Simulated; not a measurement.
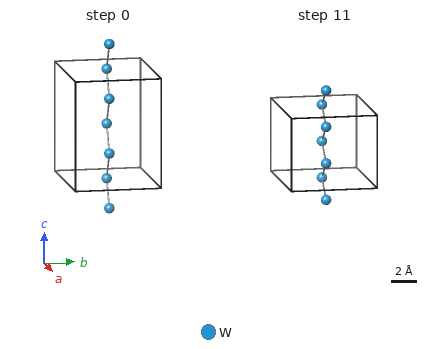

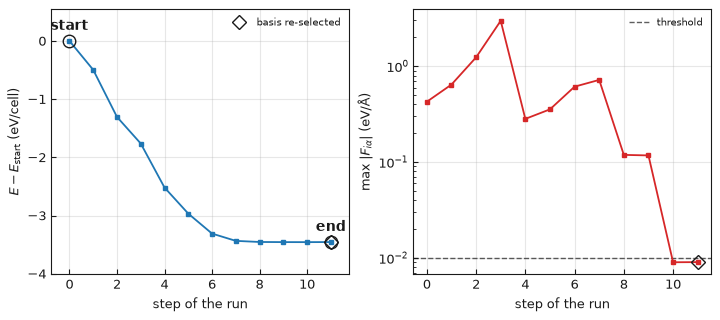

First and last geometry of a relaxation of a wire of composition W, with the history of the run. Style: ball-and-stick. Shown: the 2 repeat of the cell, with the vacuum cut short, slightly off an axis.

Case: zigzag chain of atoms.

Theory: DFT PBE, scalar-relativistic, plane waves, PAW. (plane-wave cutoff 420 eV; k-point mesh 1 × 1 × 15; occupations gaussian; smearing width 0.05 eV; collinear spin; cell relaxed at fixed a, b, alpha, beta, gamma; force threshold 0.01 eV/Å; at most 45 steps)

**Did the run converge, and what did it change?**

It converged. The largest moves relative to the structure's centre, 0.32 Å, are those of W atoms. Along the periodic axis the drawn cell goes c 8.933 → 5.950 Å (−33.4 %). Near-neighbour distances that change, for instance: W–W 4.466 → 2.975 Å, W–W 2.497 → 2.297 Å. Bond angles that change, for instance: W–W–W 126.9° → 80.7°. After 10 accepted moves (11 points after the start) the energy has fallen by 3.456 eV per cell of the calculation. The largest force component goes from 0.43 to 0.0091 eV/Å. At 1 point the geometry stayed and the basis and grid were re-selected for the new cell (energy shift of 1.4 meV per cell of the calculation at most each time). The program noted that the starting moments weren't kept.

```
step  E − E(0), meV/atom  largest force component, eV/Å                      note
   0                0.00                         0.4263                          
   1             -248.39                         0.6437                          
   2             -652.98                         1.2378                          
   3             -881.32                         2.9761                          
   4            -1259.55                         0.2824                          
   5            -1483.63                         0.3551                          
   6            -1655.15                         0.6122                          
   7            -1717.65                         0.7201                          
   8            -1727.34                         0.1190                          
   9            -1728.41                         0.1174                          
  10            -1728.67                         0.0090                          
  11            -1727.95                         0.0091  same geometry, new basis
```

Limits of the set-up: the k-point mesh may be coarse for a cell with partly filled bands.

A run of the PBE cell relaxation behind this (2 atoms in its input) needed 82 s of wall time on 2 threads of Arm Neoverse V1, with a peak memory of 0.62 GiB. The command was `dft run input.yaml --threads 2 --pin off --max-ram 5120MiB --backend cpu --events-out ev --progress --plain --runs-dir out`. The host was shared with other jobs. The program was a development build.
